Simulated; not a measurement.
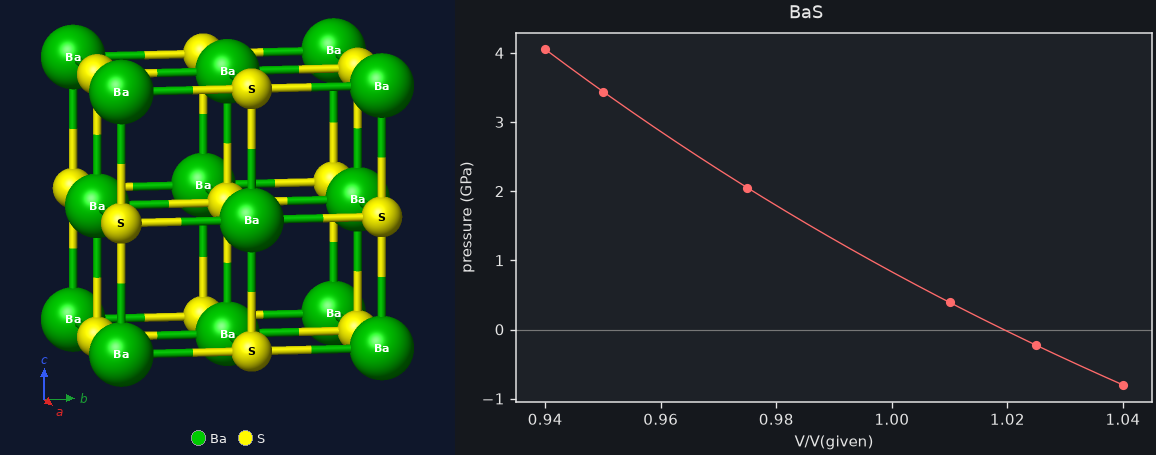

The plot gives the computed pressure against V/V(given) for BaS, space group Fm-3m (No. 225). The conventional cell is drawn beside the plot.

Cell as given: a = 4.517 Å, b = 4.517 Å, c = 4.517 Å, α = 60.00°, β = 60.00°, γ = 60.00°; 2 atoms.

Calculation: periodic Kohn-Sham DFT of a crystal at fixed atoms, scaled to the stated factor times the given cell; pressure positive in compression. Level: PBE.

method frozen-core PAW; relativity scalar; k mesh 8×8×8; occupations Fermi–Dirac; smearing width 0.02 eV; wave cutoff 420 eV; PAW set soft_2.

V(given) is 32.57 Å³/atom.

### Read off the course of the pressure.

It falls from 4.053 GPa at V/V(given) 0.940 to −0.801 GPa at 1.040, and changes sign near 1.019.

### What does the calculation give for the volume at zero pressure from a fit of the pressures?

33.2 Å³/atom.

Caveats: no spin-orbit coupling on heavy atoms.

The computed values:

```csv
V/V(given),pressure (GPa)
0.940,4.053
0.950,3.442
0.975,2.050
1.010,0.392
1.025,-0.228
1.040,-0.801
```

Time and hardware: 6 timed runs behind this (inputs of 2 atoms) needed 2.8 to 3.5 s of wall time each (median 3 s), on one thread of Intel Xeon Platinum 8488C (Sapphire Rapids). The hosts were shared with other jobs. The program was a development build.
